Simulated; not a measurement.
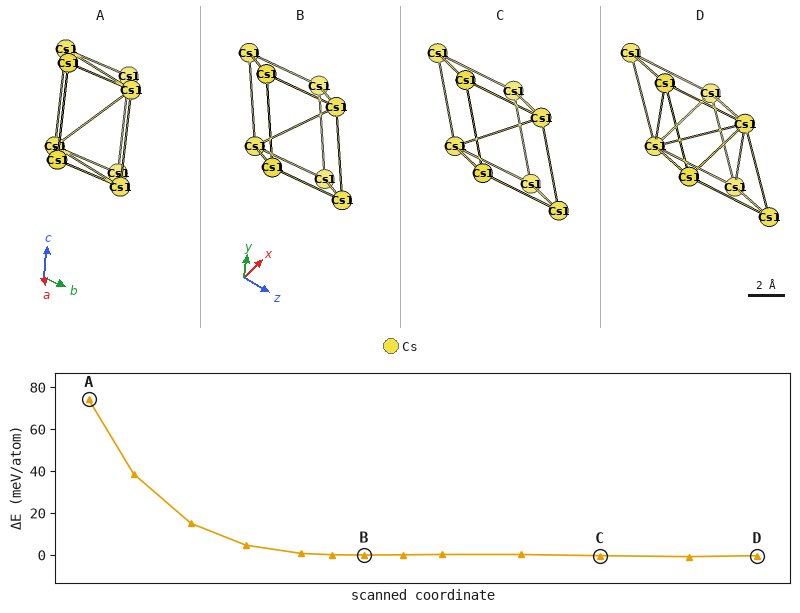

A scan of a crystal of Cs (Im-3m) along one coordinate. x, y and z are the Cartesian axes of the input. A ball-and-stick model of the cell of the calculation, seen slightly off an axis.

Theory: DFT PBE, scalar-relativistic, plane waves, PAW. Settings: plane-wave cutoff 420 eV; k-point mesh 12 × 12 × 12; occupations gaussian; smearing width 0.15 eV; no spin polarisation. Energies (free energies at the smearing named) are counted from the cell as listed in its source, which wasn't relaxed.

What is being scanned?

The ratio of the cell's length along z to its lengths across, counted as 1 for the reference, is changed at fixed volume (a tetragonal or Bain path), with the atoms kept at their fractional coordinates. In the frames the relative ratio is 0.65 (A), 1.00 (B), 1.30 (C), 1.50 (D). The lowest computed point lies at the relative ratio 1.414 (−0.8 meV/atom). At the ends of the scan the energy is 74.2 meV/atom (0.65) and −0.3 meV/atom (1.50). The distortion takes the space group from Im-3m to I4/mmm. At the relative ratio 1.50 the cell of the drawing goes a 5.235 → 5.443 Å, b 5.235 → 5.443 Å, c 5.235 → 5.443 Å, α 109.5° → 122.0°, β 109.5° → 122.0°, γ 109.5° → 86.6°.

Time and hardware: 13 of the runs behind this (PBE single point) took 5.8 to 13 s of wall time each (median 9.4 s), on one thread of Arm Neoverse V1. Launch command: `dft run input.yaml --threads 1 --pin off --max-ram 2560MiB --backend cpu --events-out ev --progress --plain --runs-dir out`. The hosts were shared with other jobs. The program was a development build.
